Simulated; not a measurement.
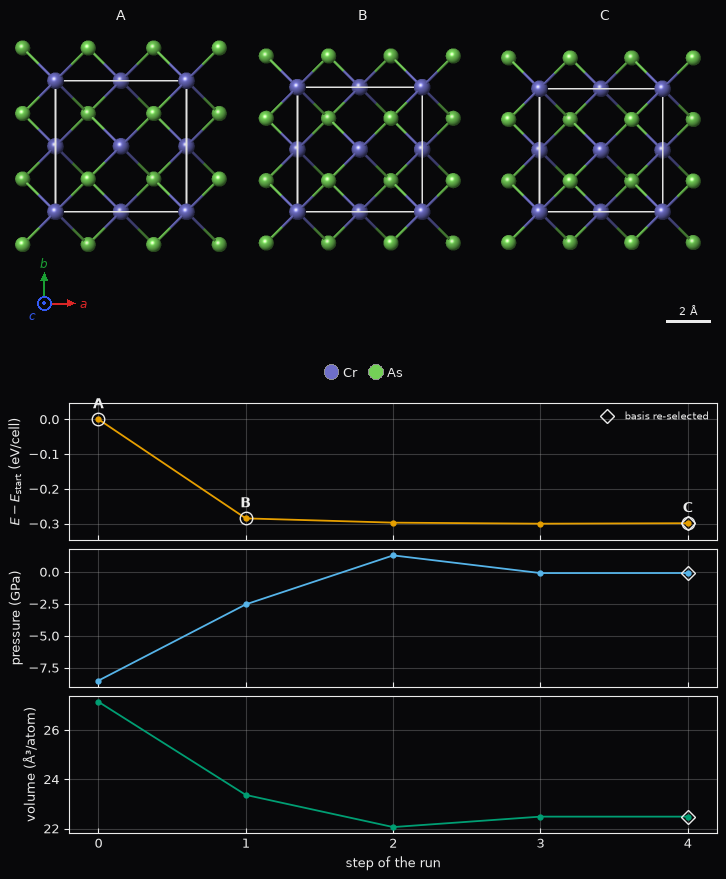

Frames of a relaxation of solid CrAs (a generated structure, set up in F-43m) (coarse preliminary run), marked on the history of the run. The picture is a ball-and-stick view of the conventional cell (4 times the calculation's cell), seen along the c axis. Lengths and directions refer to the drawn axes.

Case: Al → Cr on all its sites, cell and atoms relaxed.

Computed with DFT PBE, scalar-relativistic, plane waves, PAW.

Input file:
```yaml
crystal:
  lattice:
    - [0.0, 3.0053049064, 3.0053049064]
    - [3.0053049064, 0.0, 3.0053049064]
    - [3.0053049064, 3.0053049064, 0.0]
  atoms:
    - { symbol: Cr, position: [0.0, 0.0, 0.0], spin: 3.47 }
    - { symbol: As, position: [0.75, 0.75, 0.75], spin: -0.36 }
basis:
  ecutwfc: 420
kpoints:
  mp_grid: { grid: [6, 6, 6] }
hamiltonian:
  xc: pbe
scf:
  occupations: { method: gaussian, width: 0.1 }
output:
  forces: true
  stress: true
  eigenvalues: true
  populations: true
magnetization:
  spin_polarized: true
relax:
  adjacent_minimum: "off"
  f_tol: 0.05
  max_steps: 60
  cell: { stress_tol: 0.5 }
```

Run as
```bash
dft run input.yaml --threads 1 --pin off --max-ram 2560MiB --backend cpu --events-out ev --progress --plain --runs-dir out
```

> Describe the path.

Over 3 accepted moves (4 points after the start) the energy falls by 0.298 eV per cell of the calculation. All forces vanish by symmetry, so only the cell relaxes. Pressure: −8.50 GPa at the start and −0.09 GPa at the end. At 1 point the geometry stayed and the basis and grid were re-selected for the new cell (energy shift of 1.4 meV per cell of the calculation at most each time). The atoms keep their places relative to the cell (all moves are under 0.005 Å). Cell: a = b = c 6.011 → 5.645 Å (−6.1 %). Volume −17.2 %. Near-neighbour distances that change, for instance: Cr1–As2 2.603 → 2.444 Å. The space group stays F-43m (No. 216). Cost: 21 s on 1 thread of Arm Neoverse V1, on a shared host, peak memory 0.34 GiB. Energy changes below include the shifts from bases selected anew. From step 0 to 1: volume −13.9 %, energy −0.285 eV per cell of the calculation. From step 1 to 4: volume −3.8 %, energy −13.9 meV per cell of the calculation.

```
step  E − E(0), meV/atom  pressure, GPa  volume, Å³/atom                      note
   0                0.00          -8.50           27.143                          
   1             -142.25          -2.54           23.364                          
   2             -148.38           1.29           22.059                          
   3             -149.87          -0.09           22.483                          
   4             -149.19          -0.09           22.483  same geometry, new basis
```
